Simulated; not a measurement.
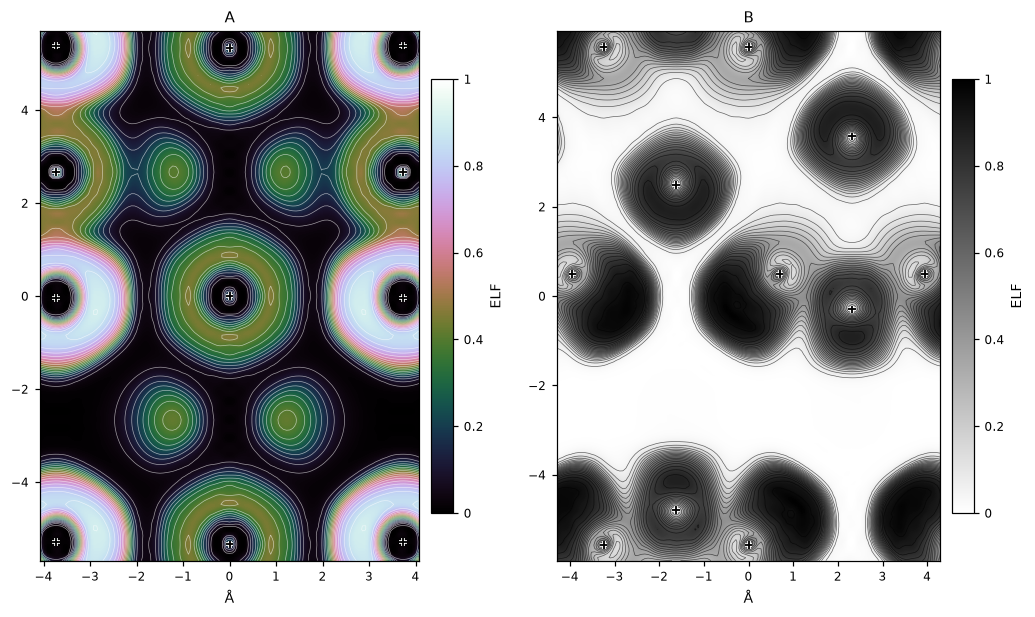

The ELF of 2 systems, each on a plane through atoms (crosses mark nuclei in the plane).

Computed with DFT, r2SCAN, plane-wave PAW, default files, scalar-relativistic.

System 1: Tl2TeBr6, the (010) plane of the conventional cell. Space group P4/mnc.

```
Tl Te Br
1.0
     7.46800    0.00000    0.00000
     0.00000    7.46800    0.00000
     0.00000    0.00000   10.68200
Tl Te Br
4 2 12
Direct
  0.00000 0.50000 0.25000
  0.50000 0.00000 0.25000
  0.00000 0.50000 0.75000
  0.50000 0.00000 0.75000
  0.00000 0.00000 0.00000
  0.50000 0.50000 0.50000
  0.00000 0.00000 0.25426
  0.50000 0.50000 0.24574
  0.00000 0.00000 0.74574
  0.50000 0.50000 0.75426
  0.20524 0.30134 0.00000
  0.69866 0.20524 0.00000
  0.79476 0.69866 0.00000
  0.30134 0.79476 0.00000
  0.70524 0.19866 0.50000
  0.19866 0.29476 0.50000
  0.29476 0.80134 0.50000
  0.80134 0.70524 0.50000
```

System 2: As2O3, the (011̄) plane of the calculation cell. Space group Fd-3m; a cell that goes back to a database of computed crystals (as listed there, or changed since), not necessarily the ambient phase.

Match each panel to its system.

Answer. Panel A is system 1, Tl2TeBr6: the plane holds Tl, Te and Br. Te–Br (2.72 Å): the ELF peaks at about 0.80 between the atoms. Panel B is system 2, As2O3: the plane holds As and O. As–O (1.80 Å): the ELF peaks at about 0.80 in the valence shell of O, 0.6 Å from its nucleus, and is about 0.60 at the midpoint.

Of two timed runs behind this (inputs of 18 to 20 atoms), the shorter needed 41 s of wall time and the longer 87 s, on one thread of Intel Xeon Platinum 8375C (Ice Lake) or Intel Xeon Platinum 8488C (Sapphire Rapids). Launch command of the longer: `dft run input.yaml --threads 1 --pin off --max-ram 3072MiB --backend cpu --events-out ev --progress --plain --runs-dir out`. The hosts were shared, so the times are rough. The program was a development build.
